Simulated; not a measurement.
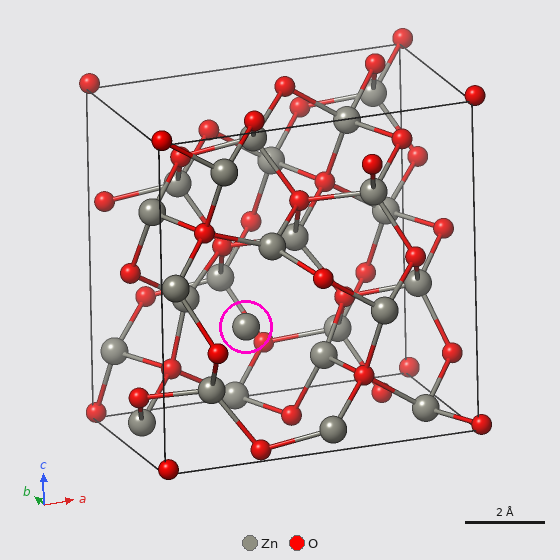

The crystal in a ball-and-stick representation, seen slightly off an axis. Thin lines show the supercell, with boundary atoms drawn in all their periodic places. The host is ZnO, in a cell of 48 sites, and the cell carries a charge of -1. A ring marks the defect's site.

**Spot the defect.**

Zinc on an oxygen site (an antisite). It has no bonds drawn to it. Some metal-metal contacts may not be counted.

Level of theory and settings: unnamed code, DFT PBE, scalar-relativistic, plane waves, PAW, a kinetic-energy cutoff of 420 eV, k-grid 2×2×2, Gaussian smearing of 0.01 eV, collinear spins.

**Does the defect carry a magnetic moment?**

Yes, a net moment of 0.5 μB per cell in this solution, though bands are partly filled on the k-mesh, so it needn't be a moment of the defect.

The atoms were relaxed in the host's cell with DFT PBE, scalar-relativistic, plane waves, PAW.

The PBE relaxation behind this (48 atoms in its input) took 11 min of wall time on 4 threads of Arm Neoverse V1, with a peak memory of 3.1 GiB. The machine was shared, and the program was a development build.
